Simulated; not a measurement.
```cif
data_structure
_symmetry_space_group_name_H-M 'P 1'
_symmetry_Int_Tables_number 1
_cell_length_a 10.0615
_cell_length_b 5.7866
_cell_length_c 5.3611
_cell_angle_alpha 90.000
_cell_angle_beta 90.000
_cell_angle_gamma 90.000
_cell_volume 312.13
loop_
_atom_site_label
_atom_site_type_symbol
_atom_site_fract_x
_atom_site_fract_y
_atom_site_fract_z
_atom_site_occupancy
Al1 Al 0.00000 0.65971 0.48911 1
Al2 Al 0.50000 0.15971 0.48911 1
Al3 Al 0.00000 0.34029 0.98911 1
Al4 Al 0.50000 0.84029 0.98911 1
In1 In 0.16160 0.17491 0.48659 1
In2 In 0.66160 0.67491 0.48659 1
In3 In 0.33840 0.67491 0.48659 1
In4 In 0.83840 0.17491 0.48659 1
In5 In 0.33840 0.32509 0.98659 1
In6 In 0.83840 0.82509 0.98659 1
In7 In 0.16160 0.82509 0.98659 1
In8 In 0.66160 0.32509 0.98659 1
N1 N 0.15117 0.18087 0.88635 1
N2 N 0.65117 0.68087 0.88635 1
N3 N 0.34883 0.68087 0.88635 1
N4 N 0.84883 0.18087 0.88635 1
N5 N 0.34883 0.31913 0.38635 1
N6 N 0.84883 0.81913 0.38635 1
N7 N 0.15117 0.81913 0.38635 1
N8 N 0.65117 0.31913 0.38635 1
N9 N 0.00000 0.63051 0.83702 1
N10 N 0.50000 0.13051 0.83702 1
N11 N 0.00000 0.36949 0.33702 1
N12 N 0.50000 0.86949 0.33702 1
```

Space group Cmc2₁; a cell that goes back to a database of computed crystals (as listed there, or changed since), not necessarily the ambient phase; computed pressure about 12 GPa in this cell.

All numbers below come from DFT PBE, scalar-relativistic, plane waves, PAW.

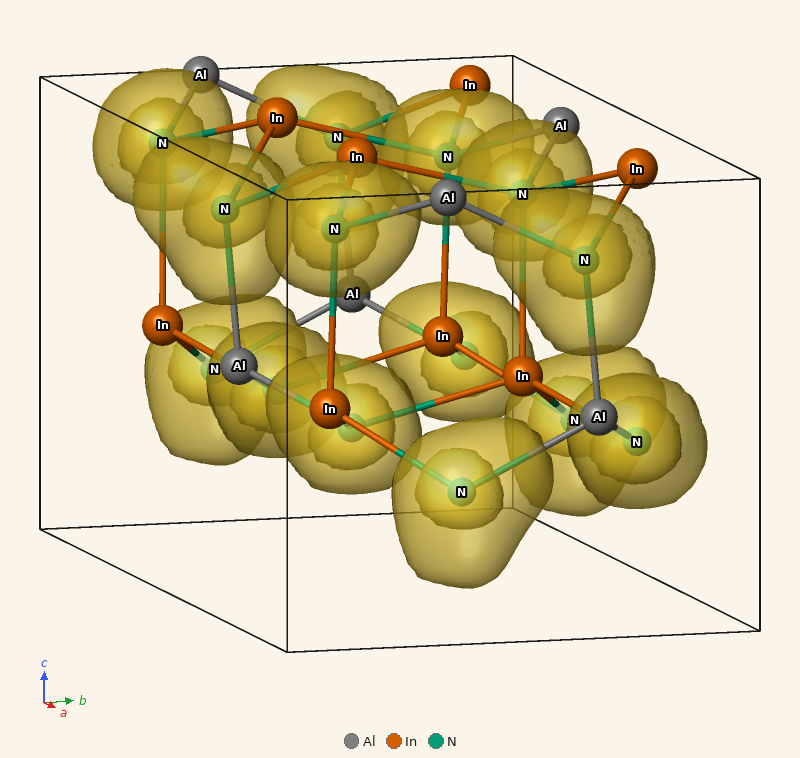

AlIn₂N₃. Isosurface of the ELF at 0.75 (yellow), seen slightly off an axis. Core shells and regions of very low density are left out. Sticks mark near contacts.

In a PAW calculation such maps are meaningful between the atoms, not at the nuclei.

### What do the ELF domains correspond to?

The surface consists of twelve regions on N in which the atom's valence shell and bonds are merged, counted in one cell of 24 atoms. Regions shared between cells count once. Along the contacts the grid gives the following. Al–N (1.86 Å): the ELF peaks at about 0.90 between the atoms (a shared but strongly polarised pair). In–N (2.13 Å): the ELF peaks at about 0.85 in the valence shell of N, 0.6 Å from its nucleus, and is about 0.25 at the midpoint; no localised pair shows between them.

### Does the calculation make it a metal, or give it a gap?

It is gapped, with a Kohn–Sham gap of 1.2 eV at the computed k-points, an upper bound to the gap of this method.

The run behind this (12 atoms in its input) took 2 min on 2 threads of AMD EPYC 7R43 (Zen 3), with a peak memory of 0.71 GiB. Command: `dft run input.yaml --threads 2 --pin off --max-ram 5120MiB --backend cpu --events-out ev --progress --plain --runs-dir out`. The host was shared, and the program was a development build.
